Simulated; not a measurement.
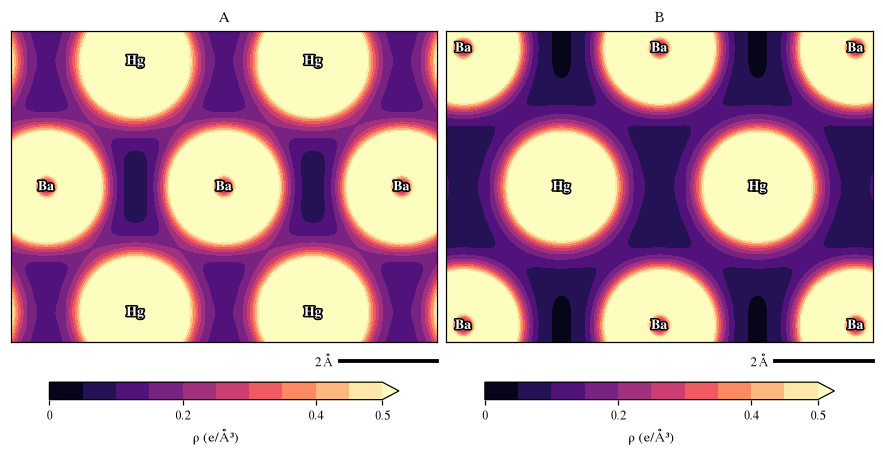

BaHg. The valence charge density (pseudo) of two cells that differ in size, on the (011) plane of each (indices in the axes of the calculation cell), at one length scale and on one colour scale; one has 24.2 and the other 32.6 Å³ an atom.

All numbers below come from DFT, LDA, PAW with the program's default frozen-core files, scalar-relativistic; relaxation of cell and atoms.

The density is the valence pseudo-density of a PAW calculation; it isn't the true density close to the nuclei.

> Which is the denser cell? Describe the effect of the change.

Panel A is the smaller cell, by 26 % in volume. From the larger cell to the smaller, Ba–Hg goes from 3.48 to 3.16 Å, and the density at its midpoint from 0.11 to 0.2 e/Å³; the pressure goes from 0.0 to 20 GPa.

Cost: of two timed runs behind this (LDA relaxation; inputs of 2 atoms), the shorter took 12 s of wall time and the longer 16 s, on one thread of Intel Xeon 6975P-C (Granite Rapids). The hosts were shared, so the times are rough. The program was a development build.
